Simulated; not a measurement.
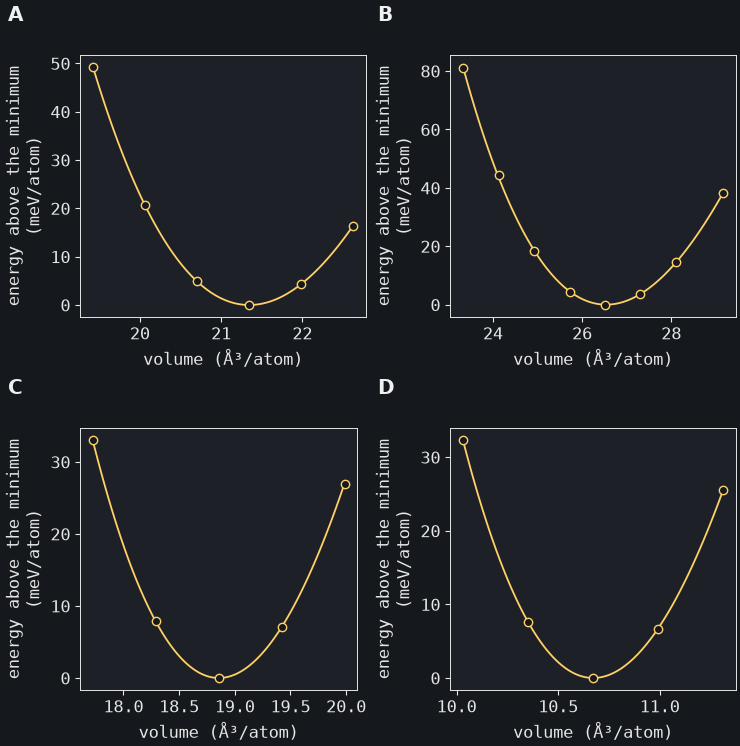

Each panel shows the energy above the minimum against volume for one of these solids: FeSi, P2_13 (No. 198); Ga₂AsP, R3m (No. 160); Hf₂S, P6_3/mmc (No. 194); Sn, I4/mmm (No. 139).

Method: third-order Birch-Murnaghan fit to density functional energies at scaled volumes of the given relaxed cell, shape and atoms relaxed at each volume (as far as symmetry leaves them free); energies count from the fitted minimum; plane waves with PAW datasets, Γ-centred k mesh. Level: PBEsol, no spin polarisation.

### Which panel belongs to which solid?

A is Ga₂AsP (energy above the minimum from 0.0 meV/atom to 49.2 meV/atom, V0 21.35 Å³/atom, B0 76.5 GPa); B is Sn (energy above the minimum from −0.1 meV/atom to 81.1 meV/atom, V0 26.54 Å³/atom, B0 54.9 GPa); C is Hf₂S (energy above the minimum from 0.0 meV/atom to 33.0 meV/atom, V0 18.86 Å³/atom, B0 141 GPa); D is FeSi (energy above the minimum from 0.0 meV/atom to 32.3 meV/atom, V0 10.67 Å³/atom, B0 239 GPa).

For FeSi, limits of the calculation: a crossing between the sampled k points may be missed; run without spin, though Fe often carries a moment.

For Ga₂AsP, limits of the calculation: a crossing between the sampled k points may be missed.

Wall time of the runs, where recorded: PBEsol relaxation (4 runs, 8 atoms), 29 to 34 s each on 2 threads; PBEsol cell relaxation (4 runs), 20 to 83 s each on 1 to 4 threads; PBEsol fixed-volume relaxation (16 runs), 15 s to 3.1 min each on one thread. They ran on various Arm Neoverse and Intel Xeon processors. Each time covers all that its run computed. The hosts were shared, and the program was a development build.
